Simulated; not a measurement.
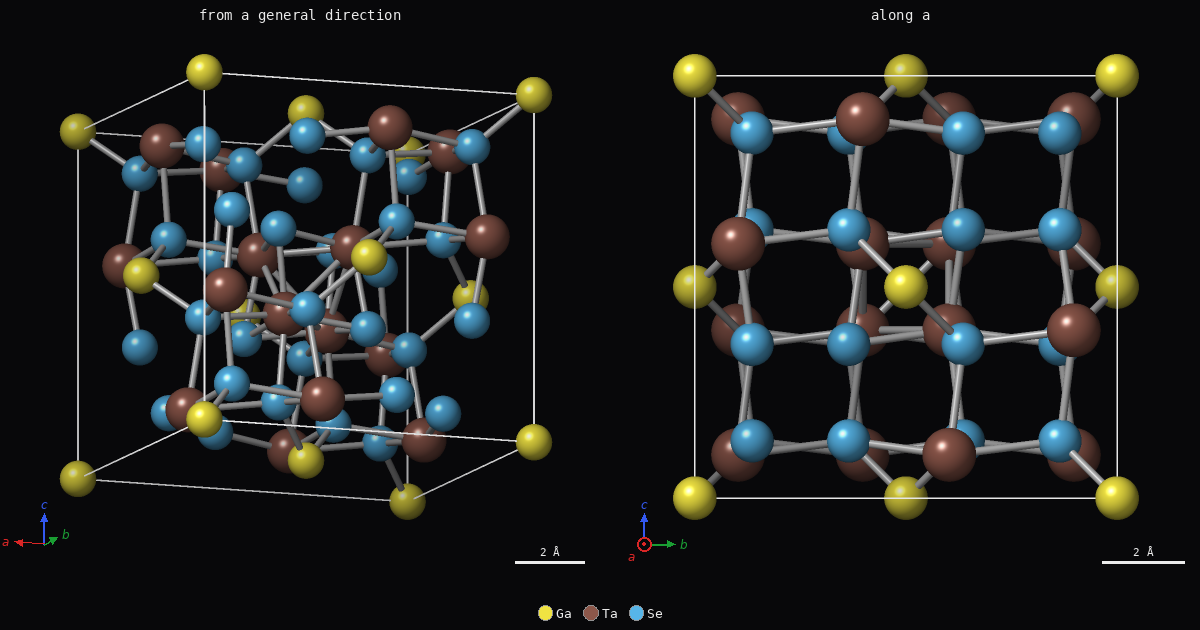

We look at a ball-and-stick model of the crystal from a general direction and along the a axis. Atoms at the boundary of the conventional unit cell (the box) are drawn once for each face, edge or corner they touch.

Counted as bonded: Ga–Se up to 3.15 Å, Se–Ta up to 3.33 Å, Ta–Ta up to 3.13 Å (cut-off distances).

The composition is Ta4GaSe8.

**What does the coordination shell of Ta look like?**

Each Ta has six Se and three Ta (about 2.5 to 2.8 Å to Se, 3.0 Å to Ta).

**Describe the bonded network.**

The bonds build a three-dimensional framework.

The picture shows a measured structure from the Crystallography Open Database, scaled to 100.5 % of the listed volume; the geometry isn't optimised. It went into a calculation with the program.

Timing: the run behind this (13 atoms in its input) took 3.6 min of wall time on one thread (processor not recorded). The program was a development build.
